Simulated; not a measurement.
## Mending a single-point calculation on Ti

System: Ti (P6/mmm, 3 atoms in the cell).
Method of run A: DFT, PBE, plane waves, PAW, Ueff = 40 eV on Ti d, no spin polarisation.

The structure derives from a Materials Project entry. Some settings of this run were made unusual or wrong on purpose. Text and figures count atoms from 1; the logs count them from 0 in places.

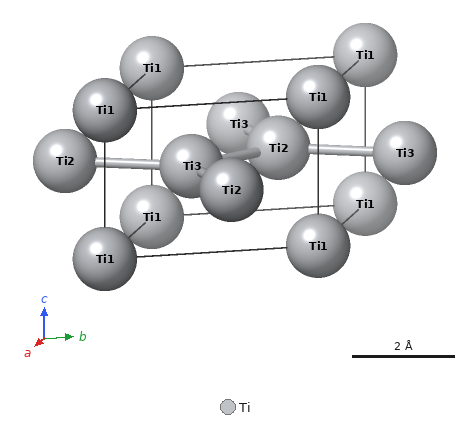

Figure 1. The structure (ball-and-stick view of the cell of the calculation, seen slightly off an axis; bonded neighbours outside the cell are drawn too; atoms are numbered from 1 in the order of the input).

## The input, run A
```yaml
crystal:
  lattice:
    - [4.4245986934, 0.0, 0.0]
    - [-2.2122993467, 3.83181487, 0.0]
    - [0.0, 0.0, 2.9922578584]
  atoms:
    - { symbol: Ti, position: [0.0, 0.0, 0.0] }
    - { symbol: Ti, position: [0.3333333333, 0.6666666667, 0.5] }
    - { symbol: Ti, position: [0.6666666667, 0.3333333333, 0.5] }
basis:
  ecutwfc: 420
kpoints:
  mp_grid: { grid: [12, 12, 14] }
hamiltonian:
  xc: pbe
  hubbard: { sites: [{ species: Ti, l: d, u_eff: 40.0 }] }
scf:
  occupations: { method: gaussian, width: 0.1 }
  max_iter: 75
output:
  forces: true
  eigenvalues: true
  stress: true
```

Command:
```bash
dft run input.yaml --threads 1 --pin off --max-ram 1331MiB --backend cpu --events-out ev --progress --plain --runs-dir out
```

Hardware: 1 thread of Arm Neoverse N1, 90 GiB of memory available, shared host.

## Output, shortened to warnings, some set-up lines, iterations and results (run A)
```
Basis set: ecut = 420 eV, 989 PW (Γ), exchange–correlation on 60×60×48 points (8 copies of the dense FFT grid, shifted against one another)
Symmetry: 24 space group operations
k-points: 152 of 2016
Initial density: superposition of atomic densities (chi_scale 0.1, normalization cell)
[...]
SCF iter   1: F=—  HF=-7404.373628 eV  |F-HF|=—  |Δ(HF+E_count)|=         —  Δρ=2.05e-1  dr2=2.47e1  ethr=3.10e-3  ⟨swp⟩=6.9  Hψ=38234  notcnv=0  defer=4
SCF iter   2: F=—  HF=-7405.464125 eV  |F-HF|=—  |Δ(HF+E_count)|=    1.09e0  Δρ=1.17e-1  dr2=8.03e0  ethr=3.10e-3  ⟨swp⟩=4.9  Hψ=11363  notcnv=0  defer=350
SCF iter   3: F=—  HF=-7411.763456 eV  |F-HF|=—  |Δ(HF+E_count)|=    6.30e0  Δρ=1.81e-2  dr2=1.50e-1  ethr=3.10e-3  ⟨swp⟩=11.3  Hψ=25663  notcnv=0  defer=480
SCF iter   4: F=—  HF=-7412.093413 eV  |F-HF|=—  |Δ(HF+E_count)|=   3.30e-1  Δρ=9.05e-3  dr2=5.29e-2  ethr=4.17e-4  ⟨swp⟩=6.6  Hψ=11140  notcnv=0  defer=480
SCF iter   5: F=—  HF=-7412.085677 eV  |F-HF|=—  |Δ(HF+E_count)|=   7.74e-3  Δρ=4.54e-3  dr2=1.66e-2  ethr=1.47e-4  ⟨swp⟩=4.5  Hψ=9290  notcnv=0  defer=471
SCF iter   6: F=—  HF=-7412.083483 eV  |F-HF|=—  |Δ(HF+E_count)|=   2.19e-3  Δρ=1.10e-3  dr2=7.76e-4  ethr=4.61e-5  ⟨swp⟩=3.6  Hψ=6643  notcnv=0  defer=463
SCF iter   7: F=—  HF=-7412.084326 eV  |F-HF|=—  |Δ(HF+E_count)|=   8.43e-4  Δρ=2.97e-4  dr2=6.91e-5  ethr=2.16e-6  ⟨swp⟩=3.4  Hψ=6628  notcnv=0  defer=463
SCF iter   8: F=—  HF=-7412.084342 eV  |F-HF|=—  |Δ(HF+E_count)|=   1.53e-5  Δρ=1.41e-4  dr2=1.13e-5  ethr=1.92e-7  ⟨swp⟩=2.6  Hψ=5269  notcnv=0  defer=460
SCF iter   9: F=—  HF=-7412.084353 eV  |F-HF|=—  |Δ(HF+E_count)|=   1.11e-5  Δρ=2.10e-5  dr2=2.02e-7  ethr=3.14e-8  ⟨swp⟩=3.3  Hψ=6882  notcnv=0  defer=459
SCF iter  10: F=-7412.084353 eV  HF=-7412.084353 eV  |F-HF|=1.33e-10  |Δ(HF+E_count)|=   5.50e-8  Δρ=1.79e-6  dr2=1.48e-9  ethr=2.78e-10  ⟨swp⟩=26.2  Hψ=38643  notcnv=0
SCF 1 converged in 10 iterations: F = -7412.084353 eV  dr2 = 1.48e-9
SCF converged after 10 iterations
Free energy (F): -7412.084353 eV
Harris-Foulkes:  -7412.084353 eV  (|F-HF|=1.33e-10)
Internal energy: -7412.074906 eV  (E = F + TS)
E sigma→0 (E₀):  -7412.079629 eV
Entropy (-TS):   -0.009447 eV (-3.149 meV/atom)
Fermi energy:    24.186914 eV
--- Per-component energies (eV) ---
  E_band       = -474.897055
  E_kinetic    = 839.729782
  E_local      = -2238.516837  (includes V_loc(G=0)·N_el)
  E_nonlocal   = 5.185136
  E_hartree    = 876.336876
  E_xc         = -295.699556
  E_vxc        = -369.780629  (∫ρ·V_xc dr)
  E_hubbard    = 3.659789  (on-site DFT+U / exact-exchange correction)
  E_vhub       = 3.635721  (the Hubbard potential's part of the band-sum identity)
  E_paw        = -3117.410900  (= ΣΔE_a)
  E_vpaw       = -467.822805  (= ΣTr[D̂ρ^β])
  E_aug_tail   = 0.000331  (compensation charges beyond the density's cutoff)
  E_ewald      = -3485.359527
  E_smearing   = -0.009447  (= −TS)
  E_closure    = 0.000000  (closes the sum)
  Σ components = -7412.084353   (vs F -7412.084353, Δ=0.00e0)
--- Forces (eV/Å), atoms counted from 1 ---
  atom   1  Ti     0.00000000     0.00000000     0.00000000
  atom   2  Ti    -0.00000000    -0.00000000     0.00000000
  atom   3  Ti     0.00000000     0.00000000     0.00000000
  max |Σ_I F_I| component: 9.86e-31 eV/Å
--- Stress (GPa, compression-positive) ---
      326.841343       0.000000       0.000000
        0.000000     326.841343       0.000000
        0.000000       0.000000     264.867692
  P = ⅓ Tr σ = 306.1835 GPa (3061.835 kbar)
Occupation matrices written to [file]
```

What should be changed in this input?

Answer. This input holds a deliberate fault: an enormous or negative U (`hamiltonian.hubbard`). Such a U drives the occupations to unphysical values. The run converged all the same; its numbers are those of the faulty input and shouldn't be used.

A run of the same system that converges differs from this input as follows (lines with − go, lines with + come):
```diff
-  hubbard: { sites: [{ species: Ti, l: d, u_eff: 40.0 }] }
-  max_iter: 75
+  populations: true
```

## Output, shortened to warnings, some set-up lines, iterations and results (run B)
```
Basis set: ecut = 420 eV, 989 PW (Γ), exchange–correlation on 60×60×48 points (8 copies of the dense FFT grid, shifted against one another)
Symmetry: 24 space group operations
k-points: 152 of 2016
Initial density: superposition of atomic densities (neutral atoms: chi_scale 0, normalization atom), corrected by the library's trained network
[...]
SCF iter   1: F=—  HF=-7498.879811 eV  |F-HF|=—  |Δ(HF+E_count)|=         —  Δρ=1.09e-2  dr2=8.35e-2  ethr=1.77e-3  ⟨swp⟩=4.0  Hψ=11219  notcnv=0
SCF iter   2: F=—  HF=-7498.873280 eV  |F-HF|=—  |Δ(HF+E_count)|=   6.53e-3  Δρ=6.75e-3  dr2=3.69e-2  ethr=2.32e-4  ⟨swp⟩=1.0  Hψ=4562  notcnv=0
SCF iter   3: F=—  HF=-7498.869501 eV  |F-HF|=—  |Δ(HF+E_count)|=   3.78e-3  Δρ=6.01e-4  dr2=3.21e-4  ethr=1.03e-4  ⟨swp⟩=2.0  Hψ=4166  notcnv=0
SCF iter   4: F=—  HF=-7498.869508 eV  |F-HF|=—  |Δ(HF+E_count)|=   7.34e-6  Δρ=1.98e-4  dr2=2.37e-5  ethr=8.93e-7  ⟨swp⟩=2.0  Hψ=4216  notcnv=0
SCF iter   5: F=—  HF=-7498.869528 eV  |F-HF|=—  |Δ(HF+E_count)|=   2.01e-5  Δρ=3.17e-5  dr2=2.37e-7  ethr=6.58e-8  ⟨swp⟩=2.0  Hψ=4257  notcnv=0
SCF iter   6: F=-7498.869529 eV  HF=-7498.869529 eV  |F-HF|=3.42e-9  |Δ(HF+E_count)|=   2.83e-7  Δρ=6.69e-6  dr2=1.63e-8  ethr=2.78e-10  ⟨swp⟩=5.2  Hψ=12913  notcnv=0
SCF 1 converged in 6 iterations: F = -7498.869529 eV  dr2 = 1.63e-8
SCF converged after 6 iterations
Free energy (F): -7498.869529 eV
Harris-Foulkes:  -7498.869529 eV  (|F-HF|=3.42e-9)
Internal energy: -7498.854960 eV  (E = F + TS)
E sigma→0 (E₀):  -7498.862244 eV
Entropy (-TS):   -0.014569 eV (-4.856 meV/atom)
Fermi energy:    13.738878 eV
--- Per-component energies (eV) ---
  E_band       = -457.887052
  E_kinetic    = 819.837062
  E_local      = -2421.555039  (includes V_loc(G=0)·N_el)
  E_nonlocal   = 25.193807
  E_hartree    = 999.754798
  E_xc         = -293.115246
  E_vxc        = -366.794709  (∫ρ·V_xc dr)
  E_paw        = -3143.611169  (= ΣΔE_a)
  E_vpaw       = -514.071239  (= ΣTr[D̂ρ^β])
  E_aug_tail   = 0.000354  (compensation charges beyond the density's cutoff)
  E_ewald      = -3485.359527
  E_smearing   = -0.014569  (= −TS)
  E_closure    = -0.000000  (closes the sum)
  Σ components = -7498.869529   (vs F -7498.869529, Δ=0.00e0)
--- Forces (eV/Å), atoms counted from 1 ---
  atom   1  Ti    -0.00000000    -0.00000000     0.00000000
  atom   2  Ti     0.00000000     0.00000000     0.00000000
  atom   3  Ti     0.00000000    -0.00000000     0.00000000
  max |Σ_I F_I| component: 7.40e-17 eV/Å
--- Stress (GPa, compression-positive) ---
        6.624925       0.000000       0.000000
        0.000000       6.624925       0.000000
        0.000000       0.000000      -8.671964
  P = ⅓ Tr σ = 1.5260 GPa (15.260 kbar)
--- Löwdin populations: 3 sites ---
  site symbol       q [e]
     0     Ti     11.7135
     1     Ti     11.9483
     2     Ti     11.9483
  spilling = 0.010827 (of n_electrons = 36.000000)
```

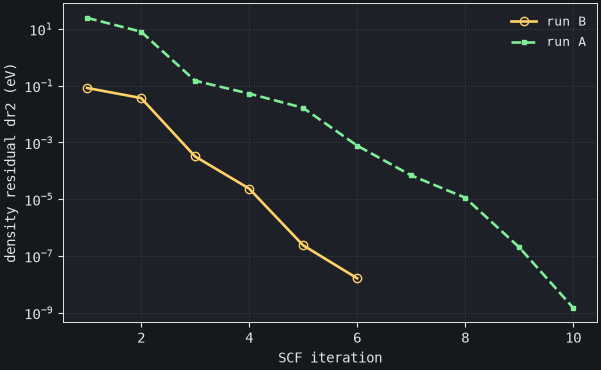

Figure 2. Convergence of the two runs: density residual dr2 against the SCF iteration. Run B takes 6 iterations in all, and run A takes 10.

## The two runs side by side

| quantity | run A | run B |
| --- | --- | --- |
| outcome | converged | converged |
| free energy per atom (eV) | −2470.6948 | −2499.6232 |
| energy per atom, smearing taken to zero (eV) | −2470.6932 | −2499.6207 |
| gap on the mesh (eV) | 0.00 | 0.00 |
| pressure (GPa) | 306.18 | 1.53 |
| largest force (eV/Å) | 0.000 | 0.000 |
| SCF iterations | 10 | 6 |
| irreducible k-points | 152 | 152 |
| plane waves at Γ | 989 | 989 |
| wall time (shared host) | 53 s | 19 s |

The total energies belong to different models, so their difference says nothing on which is more stable or more accurate. The pressure goes from 306.18 to 1.53 GPa. The SCF takes 6 iterations against 10. On the same kind of shared host run B took about 0.36 times as long. The two runs start from different initial densities, which also moves the count.
